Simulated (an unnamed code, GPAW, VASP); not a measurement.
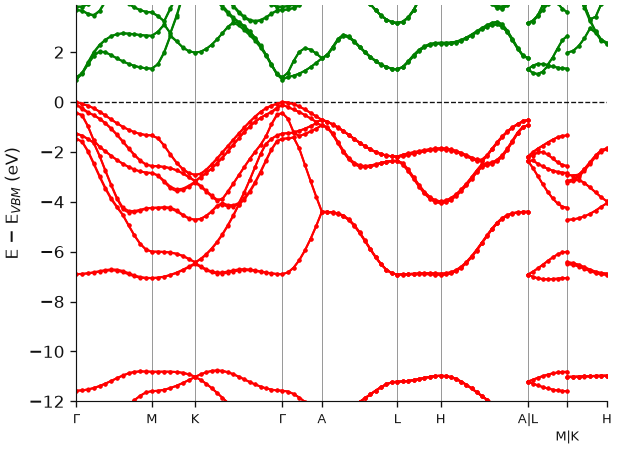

Band structure. Energies are counted from the top of the valence band.

Q: Which system does the plot belong to?
A. WSi₂, space group I4/mmm (No. 139), 3 atoms in the primitive cell (a = 3.204 Å, c = 7.819 Å (tetragonal axes)); PBE
B. wurtzite GaAs, space group P6_3mc, 4 atoms in the cell (a = 3.994 Å, c = 6.586 Å (hexagonal axes)); M06-L+SOC
C. rocksalt NaCl, space group Fm-3m, 2 atoms in the primitive cell (cubic a = 5.588 Å); RPBE

A: B. A semiconductor. The gap along this path is 0.90 eV and direct: both edges lie at Γ. The top valence band spans 2.9 eV and the lowest conduction band 2.3 eV. The direct gaps are 4.90 eV at K, 4.20 eV at H and 0.90 eV at Γ. A hexagonal (primitive) lattice: the path Γ–M–K–Γ–A–L–H–A|L–M|K–H runs through the special points of its Brillouin zone.

Computed with GPAW 26.7.0: M06-L, GPAW PAW data sets (gpaw-data 1.2.1), spin-orbit coupling, no magnetisation, 6×6×3 k mesh, 600 eV cutoff, Fermi-Dirac smearing of 0.05 eV.

Spin-orbit coupling was added after a scalar SCF, so levels and gaps hold it while energy, forces, pressure and moments don't. This program's spin-orbit splittings come out too wide for heavy elements. The PAW data sets were made with another functional. The cell is at 4 GPa in this functional. The usual form of GaAs is zincblende. The potentials hold the d shell of Ga in the core, which widens gaps.

Timing: wall time on one thread of Arm Neoverse V1 or Intel Xeon 6975P-C (Granite Rapids): RPBE band structure in the unnamed code (2 atoms), 5.5 s. The hosts were shared, and one program was a development build of the unnamed code.
